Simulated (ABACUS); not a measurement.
## Geometry relaxation of Ge (part 2 of 2)

The same run, continued: Ge (2 atoms in the cell); Kohn-Sham DFT of a periodic cell, RPBE, PseudoDojo NC SR 0.4.1 PBE standard, no spin polarisation (ABACUS 3.10.1); cutoff 1074.85 eV, 6×6×6 k-mesh, fermi-dirac of 0.05 eV. The structure derives from an entry of the Crystallography Open Database.

Geometry of the input (Å; fractional positions):
```
-2.8289  0.0000  2.8289
0.0000  2.8289  2.8289
-2.8289  2.8289  0.0000
Ge 0.2500  0.2500  0.2500
Ge 0.5000  0.5000  0.5000
```

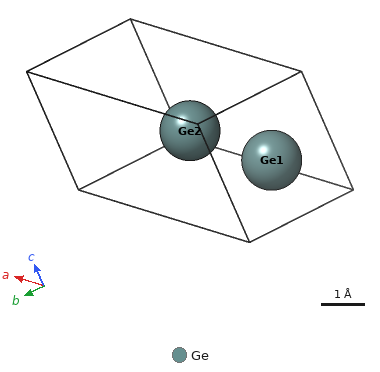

*The geometry at step 1 of the log (spheres-only view of the cell of the calculation, seen at an oblique angle; atoms are numbered from 1 in the order of the input).*

Log, continued
```
----------------------------------------------------------
 E_KohnSham     -357.5251883636      -4864.3797402679
 E_Harris       -357.5243140687      -4864.3678448762
 E_Fermi        0.7218109731         9.8207421136
----------------------------------------------------------

 PW ALGORITHM --------------- ION=   1  ELEC=   7--------------------------------

 Density error is 4.20391443804e-10
                          Error Threshold = 1.5662301266e-10
----------------------------------------------------------
     Energy           Rydberg                 eV
----------------------------------------------------------
 E_KohnSham     -357.5251884198      -4864.3797410327
 E_KS(sigma->0) -357.5251541226      -4864.3792743960
 E_Harris       -357.5250241291      -4864.3775057435
 E_band         -19.8536254815       -270.1224325069
 E_one_elec     -183.2586297732      -2493.3615725883
 E_Hartree      110.8592609256       1508.3176246573
 E_xc           -87.6249927769       -1192.1991889752
 E_Ewald        -197.5007582009      -2687.1356708530
 E_entropy(-TS) -0.0000685943        -0.0009332734
 E_descf        0.0000000000         0.0000000000
 E_exx          0.0000000000         0.0000000000
 E_Fermi        0.7218546136         9.8213358728
----------------------------------------------------------

 charge density convergence is achieved
 final etot is -4864.379741 eV
 EFERMI = 9.8213358728 eV

 STATE ENERGY(eV) AND OCCUPATIONS    NSPIN == 1
[... levels at 4 further k points ...]

------------------------------------------------------------------------------------------
 TOTAL-FORCE (eV/Angstrom)
------------------------------------------------------------------------------------------
                       Ge1         0.0000000000         0.0000000000         0.0000000000
                       Ge2         0.0000000000         0.0000000000         0.0000000000
------------------------------------------------------------------------------------------

----------------------------------------------------------------
 TOTAL-STRESS (KBAR)
----------------------------------------------------------------
        60.9726156100         0.0000000000         0.0000000000
         0.0000000000        60.9726156100         0.0000000000
         0.0000000000         0.0000000000        60.9726156100
----------------------------------------------------------------
 TOTAL-PRESSURE: 60.972616 KBAR

 Largest gradient in force is 0.000000 eV/A.
 Threshold is 0.005000 eV/A.

 Largest gradient in stress is 60.972616 kbar.
 Threshold is 0.200000 kbar.

 Relaxation is not converged yet!
DIRECT COORDINATES
    atom                   x                   y                   z     mag                  vx                  vy                  vz
taud_Ge1            0.2500000000        0.2500000000        0.2500000000  0.0000        0.0000000000        0.0000000000        0.0000000000
taud_Ge2            0.5000000000        0.5000000000        0.5000000000  0.0000        0.0000000000        0.0000000000        0.0000000000

                          Volume (Bohr^3) = 346.763879
                             Volume (A^3) = 51.385044

 Lattice vectors: (Cartesian coordinate: in unit of a_0)
            -0.521539           +0.000000           +0.521539
            +0.000000           +0.521539           +0.521539
            -0.521539           +0.521539           +0.000000
 Reciprocal vectors: (Cartesian coordinate: in unit of 2 pi/a_0)
            -0.958701           -0.958701           +0.958701
            +0.958701           +0.958701           +0.958701
            -0.958701           +0.958701           -0.958701

 -------------------------------------------
 STEP OF RELAXATION : 2
 -------------------------------------------

[... set-up of the moved cell ...]

 PW ALGORITHM --------------- ION=   2  ELEC=   1--------------------------------
 Notice: Threshold on eigenvalues was too large.
 hsover_error=0.280000 > DRHO=0.000665
 Origin diag ethr = 0.010000
 New diag ethr = 0.000002

 Density error is 0.000144176581
                          Error Threshold = 0.000002373644
----------------------------------------------------------
     Energy           Rydberg                 eV
----------------------------------------------------------
 E_KohnSham     -357.5299323333      -4864.4442852870
 E_Harris       -357.6036893219      -4865.4478005993
 E_Fermi        0.5854829215         7.9659038136
----------------------------------------------------------

[... 3 further cycles ...]
 PW ALGORITHM --------------- ION=   2  ELEC=   5--------------------------------

 Density error is 0.000000000778
                          Error Threshold = 0.000000000232
----------------------------------------------------------
     Energy           Rydberg                 eV
----------------------------------------------------------
 E_KohnSham     -357.5299911467      -4864.4450854853
 E_KS(sigma->0) -357.5299163198      -4864.4440674124
 E_Harris       -357.5299412637      -4864.4444067915
 E_band         -22.9335660499       -312.0271737375
 E_one_elec     -196.5695547662      -2674.4659981438
 E_Hartree      115.8908647305       1576.7761064826
 E_xc           -87.5068904231       -1190.5923240157
 E_Ewald        -189.3442610341      -2576.1608336626
 E_entropy(-TS) -0.0001496539        -0.0020361458
 E_descf        0.0000000000         0.0000000000
 E_exx          0.0000000000         0.0000000000
 E_Fermi        0.5820330563         7.9189659896
----------------------------------------------------------

 charge density convergence is achieved
 final etot is -4864.44508548527 eV
 EFERMI = 7.91896598965 eV

 STATE ENERGY(eV) AND OCCUPATIONS    NSPIN == 1
[... levels at 4 further k points ...]

------------------------------------------------------------------------------------------
 TOTAL-FORCE (eV/Angstrom)
------------------------------------------------------------------------------------------
                       Ge1         0.0000000000         0.0000000000         0.0000000000
                       Ge2         0.0000000000         0.0000000000         0.0000000000
------------------------------------------------------------------------------------------

----------------------------------------------------------------
 TOTAL-STRESS (KBAR)
----------------------------------------------------------------
       -20.8030419877        -0.0000000000         0.0000000000
         0.0000000000       -20.8030419877         0.0000000000
         0.0000000000         0.0000000000       -20.8030419877
----------------------------------------------------------------
 TOTAL-PRESSURE: -20.803042 KBAR

 Largest gradient in force is 0.000000 eV/A.
 Threshold is 0.005000 eV/A.

 Largest gradient in stress is 20.803042 kbar.
 Threshold is 0.200000 kbar.

 Relaxation is not converged yet!
DIRECT COORDINATES
    atom                   x                   y                   z     mag                  vx                  vy                  vz
taud_Ge1            0.2500000000        0.2500000000        0.2500000000  0.0000        0.0000000000        0.0000000000        0.0000000000
taud_Ge2            0.5000000000        0.5000000000        0.5000000000  0.0000        0.0000000000        0.0000000000        0.0000000000

                          Volume (Bohr^3) = 334.424907
                             Volume (A^3) = 49.556599

 Lattice vectors: (Cartesian coordinate: in unit of a_0)
            -0.515278           +0.000000           +0.515278
            +0.000000           +0.515278           +0.515278
            -0.515278           +0.515278           +0.000000
 Reciprocal vectors: (Cartesian coordinate: in unit of 2 pi/a_0)
            -0.970350           -0.970350           +0.970350
            +0.970350           +0.970350           +0.970350
            -0.970350           +0.970350           -0.970350

 -------------------------------------------
 STEP OF RELAXATION : 3
 -------------------------------------------

[... set-up of the moved cell ...]

 PW ALGORITHM --------------- ION=   3  ELEC=   1--------------------------------
 Notice: Threshold on eigenvalues was too large.
 hsover_error=0.280000 > DRHO=0.000443
 Origin diag ethr = 0.010000
 New diag ethr = 0.000002

 Density error is 0.000264594435
                          Error Threshold = 0.000001582932
----------------------------------------------------------
     Energy           Rydberg                 eV
----------------------------------------------------------
 E_KohnSham     -357.5308029454      -4864.4561305732
 E_Harris       -357.4170834123      -4862.9088969484
 E_Fermi        0.6163635837         8.3860567774
----------------------------------------------------------

[... 3 further cycles ...]
 PW ALGORITHM --------------- ION=   3  ELEC=   5--------------------------------

 Density error is 0.000000001128
                          Error Threshold = 0.000000000103
----------------------------------------------------------
     Energy           Rydberg                 eV
----------------------------------------------------------
 E_KohnSham     -357.5308766058      -4864.4571327738
 E_KS(sigma->0) -357.5308020588      -4864.4561185091
 E_Harris       -357.5306934263      -4864.4546404882
 E_band         -22.0804030417       -300.4192955035
 E_one_elec     -192.8040838386      -2623.2341378745
 E_Hartree      114.4578309496       1557.2786816353
 E_xc           -87.5395928378       -1191.0372631937
 E_Ewald        -191.6448817849      -2607.4623848114
 E_entropy(-TS) -0.0001490941        -0.0020285294
 E_descf        0.0000000000         0.0000000000
 E_exx          0.0000000000         0.0000000000
 E_Fermi        0.6204309361         8.4413959460
----------------------------------------------------------

 charge density convergence is achieved
 final etot is -4864.45713277385 eV
 EFERMI = 8.44139594605 eV

 STATE ENERGY(eV) AND OCCUPATIONS    NSPIN == 1
 1/4 kpoint (Cartesian) = 0.00000 0.00000 0.00000 (3695 pws)
       1     -16.385262       0.009259
       2     -16.385262       0.009259
       3     -16.385262       0.009259
       4     -16.358702       0.009259
       5     -16.358702       0.009259
       6     -16.193016       0.009259
       7     -16.193016       0.009259
       8     -16.193016       0.009259
       9     -16.188882       0.009259
      10     -16.188882       0.009259
      11      -3.597912       0.009259
      12       7.875912       0.009259
      13       8.476108       0.003084
      14       8.476108       0.003084
      15       8.476108       0.003084
      16      10.984858       0.000000
      17      10.984858       0.000000
      18      10.984858       0.000000

 2/4 kpoint (Cartesian) = -0.16173 0.16173 0.16173 (3632 pws)
       1     -16.394518       0.074074
       2     -16.394518       0.074074
       3     -16.381773       0.074074
       4     -16.345298       0.074074
       5     -16.345298       0.074074
       6     -16.209340       0.074074
       7     -16.209340       0.074074
       8     -16.196809       0.074074
       9     -16.174762       0.074074
      10     -16.174762       0.074074
      11      -3.289901       0.074074
      12       5.296961       0.074074
      13       8.010428       0.074061
      14       8.010428       0.074061
      15       9.182339       0.000000
      16      11.614408       0.000000
      17      11.614408       0.000000
      18      12.343991       0.000000

 3/4 kpoint (Cartesian) = -0.32345 0.32345 0.32345 (3633 pws)
       1     -16.402576       0.074074
       2     -16.402576       0.074074
       3     -16.374613       0.074074
       4     -16.330528       0.074074
       5     -16.330528       0.074074
       6     -16.221727       0.074074
       7     -16.221727       0.074074
       8     -16.204707       0.074074
       9     -16.165641       0.074074
      10     -16.165641       0.074074
      11      -2.443409       0.074074
      12       2.654533       0.074074
      13       7.421252       0.074074
      14       7.421252       0.074074
      15       8.711364       0.000333
      16      12.157020       0.000000
      17      12.157020       0.000000
      18      15.124080       0.000000

 4/4 kpoint (Cartesian) = -0.48518 0.48518 0.48518 (3648 pws)
       1     -16.404584       0.037037
       2     -16.404584       0.037037
       3     -16.370924       0.037037
       4     -16.326157       0.037037
       5     -16.326157       0.037037
       6     -16.224997       0.037037
       7     -16.224997       0.037037
       8     -16.208869       0.037037
       9     -16.163020       0.037037
      10     -16.163020       0.037037
      11      -1.718408       0.037037
      12       1.302417       0.037037
      13       7.201743       0.037037
      14       7.201743       0.037037
      15       8.498503       0.008960
      16      12.163976       0.000000
      17      12.163976       0.000000
      18      15.695509       0.000000

------------------------------------------------------------------------------------------
 TOTAL-FORCE (eV/Angstrom)
------------------------------------------------------------------------------------------
                       Ge1         0.0000000000         0.0000000000         0.0000000000
                       Ge2         0.0000000000         0.0000000000         0.0000000000
------------------------------------------------------------------------------------------

----------------------------------------------------------------
 TOTAL-STRESS (KBAR)
----------------------------------------------------------------
         0.0884232179         0.0000000000        -0.0000000000
         0.0000000000         0.0884232179         0.0000000000
        -0.0000000000        -0.0000000000         0.0884232179
----------------------------------------------------------------
 TOTAL-PRESSURE: 0.088423 KBAR

 Largest gradient in force is 0.000000 eV/A.
 Threshold is 0.005000 eV/A.

 Largest gradient in stress is 0.088423 kbar.
 Threshold is 0.200000 kbar.

 Relaxation is converged!

 --------------------------------------------
 !FINAL_ETOT_IS -4864.4571327738485707 eV
 --------------------------------------------
```

Trajectory as extended XYZ (Å, eV, eV/Å), 3 frames, from step=0 to step=2
```
2
Lattice="-2.8289 0.0000 2.8289 0.0000 2.8289 2.8289 -2.8289 2.8289 0.0000" Properties=species:S:1:pos:R:3:forces:R:3 step=0 energy=-4864.37974 pressure_GPa=6.10
Ge   -1.4145    1.4145    1.4145    0.0000   0.0000   0.0000
Ge   -2.8289    2.8289    2.8289    0.0000   0.0000   0.0000
2
Lattice="-2.9508 0.0000 2.9508 0.0000 2.9508 2.9508 -2.9508 2.9508 0.0000" Properties=species:S:1:pos:R:3:forces:R:3 step=1 energy=-4864.44509 pressure_GPa=-2.08
Ge   -1.4754    1.4754    1.4754    0.0000   0.0000   0.0000
Ge   -2.9508    2.9508    2.9508    0.0000   0.0000   0.0000
2
Lattice="-2.9154 0.0000 2.9154 0.0000 2.9154 2.9154 -2.9154 2.9154 0.0000" Properties=species:S:1:pos:R:3:forces:R:3 step=2 energy=-4864.45713 pressure_GPa=0.01
Ge   -1.4577    1.4577    1.4577    0.0000   0.0000   0.0000
Ge   -2.9154    2.9154    2.9154    0.0000   0.0000   0.0000
```

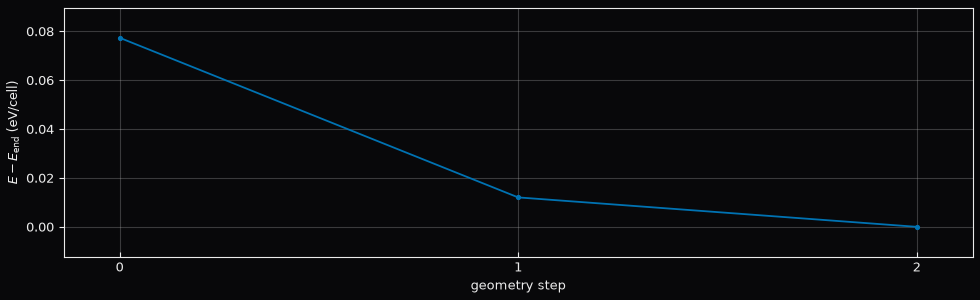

*Progress of the relaxation, step by step (steps are counted from 0).*

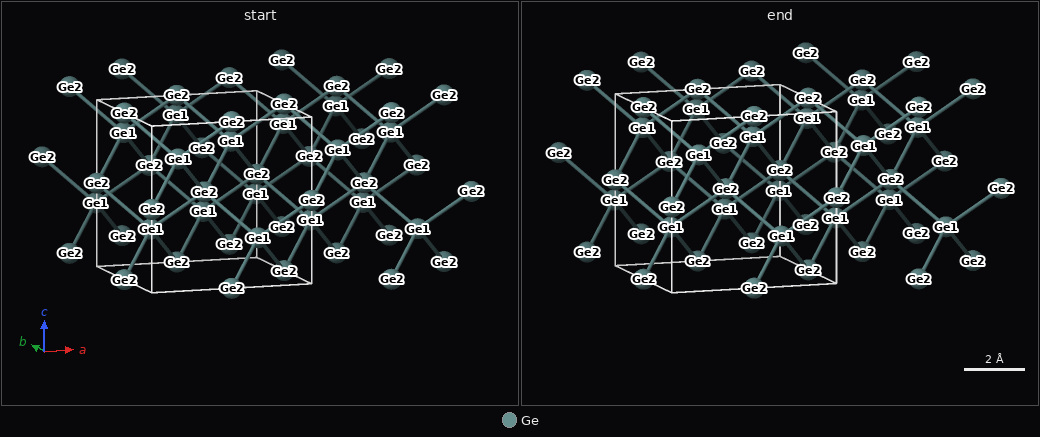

*Before (left) and after (right) the relaxation, at one scale (ball-and-stick view of the cell 4 times as large as that of the calculation, set on its symmetry axes, repeated 2 × 2 × 1, seen slightly off an axis).*

Over 2 geometry steps the energy falls by 77.4 meV per cell of the calculation. All forces vanish by symmetry, so only the cell relaxes. Pressure: 6.10 GPa at the start and 0.01 GPa at the end. The atoms keep their places relative to the cell (all moves are under 0.005 Å). The drawn cell changes as follows: a = b = c 5.658 → 5.831 Å (+3.1 %); the volume changes by +9.4 %. Among the contacts that change: Ge1–Ge2 2.450 → 2.525 Å. The space group stays Fd-3m (No. 227). (Atoms are counted from 1 in the order of the input.)

The command was `OMP_NUM_THREADS=1 mpirun -np 4 abacus > log`.
